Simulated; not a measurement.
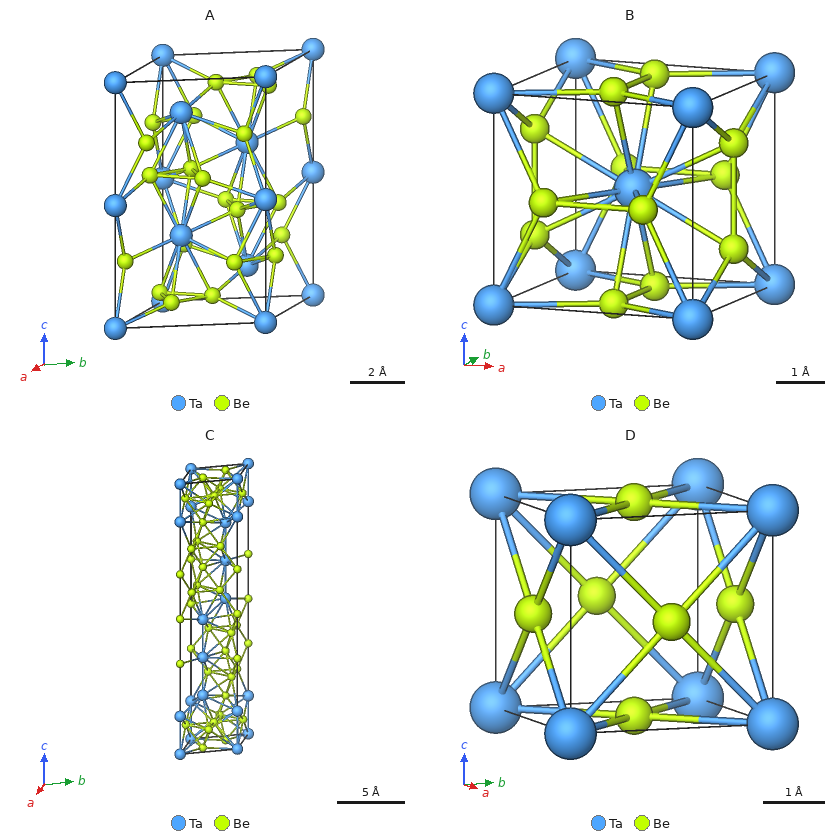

Four structures of TaBe3, each relaxed to rest (conventional cells in solid outline, small ones repeated, each panel with its own scale). Method: DFT PBE, scalar-relativistic, plane waves, PAW, without spin polarisation.

What are the structures shown?

A: 24 atoms a cell on a rhombohedral (trigonal R) lattice, R-3c; B: Cr₃Si (A15) type, Pm-3n; C: 36 atoms a cell on a rhombohedral (trigonal R) lattice, R-3m; D: Cu₃Au (L1₂) type, Pm-3m.

Rank them by energy, lowest first.

C, then D (+156 meV/atom), A (+507 meV/atom) and B (+751 meV/atom), energies at zero smearing.

Collect the results in a table.

| panel | structure | E − E(lowest) (meV/atom) | volume (Å³/atom) | gap (eV) |
| --- | --- | --- | --- | --- |
| C | R-3m | 0 | 10.4 | metal |
| D | Pm-3m | 156 | 11.0 | metal |
| A | R-3c | 507 | 11.1 | metal |
| B | Pm-3n | 751 | 11.5 | metal |

Some of these may be structure types tried for this composition rather than known phases, and the most stable form need not be among them. Gaps are taken on the k-mesh or band path of each run.

Cost: 4 timed runs behind this (PBE cell relaxation; inputs of 4 to 12 atoms) needed 18 s to 5.3 min of wall time each, on one thread of Arm Neoverse V2. Launch command: `dft run input.yaml --threads 1 --pin off --max-ram 2560MiB --backend cpu --events-out ev --progress --plain --runs-dir out`. The hosts were shared with other jobs. The program was a development build.
